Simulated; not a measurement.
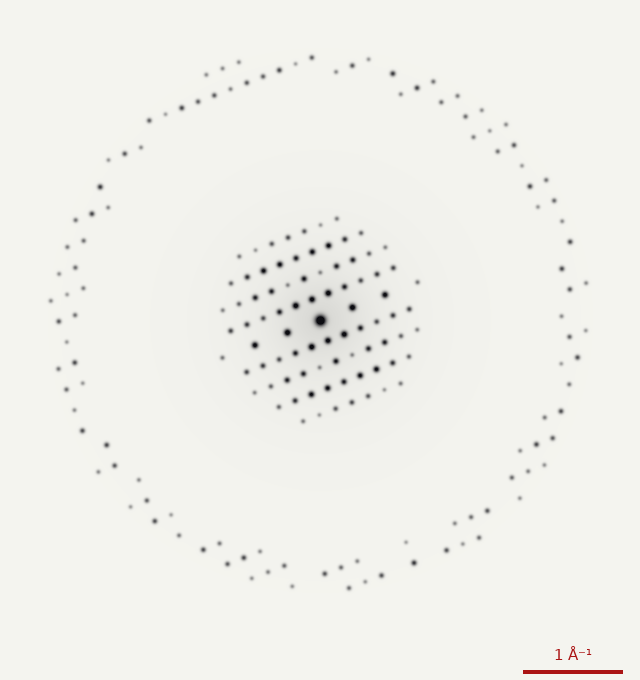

Wide-angle electron diffraction pattern, simulated kinematically at 80 kV (λ = 0.0418 Å, B = 0.2 Å², logarithmic intensity scale). The centre holds the zero-order Laue zone; the ring outside it is the first higher-order Laue zone that is excited.

### Measure the ring and find the spacing of the reciprocal-lattice layers along the beam.

The ring radius is about 2.6 Å⁻¹, so H ≈ λG²/2 is about 0.14 Å⁻¹, and 1/H, about 7.1 Å, is the shortest lattice translation along the beam.

The crystal is KClO3, space group P2_1/m (No. 11), a = 4.705 Å, b = 5.658 Å, c = 7.081 Å, β = 108.37°, seen along [001]. Structure: a calculation's input based on an entry of the Crystallography Open Database (the cell may be rescaled by a few per cent).

### What symmetry do the zero layer and the whole pattern have?

Zero layer: 2mm. With the outer ring, and with Friedel's law holding in this kinematic picture: m.
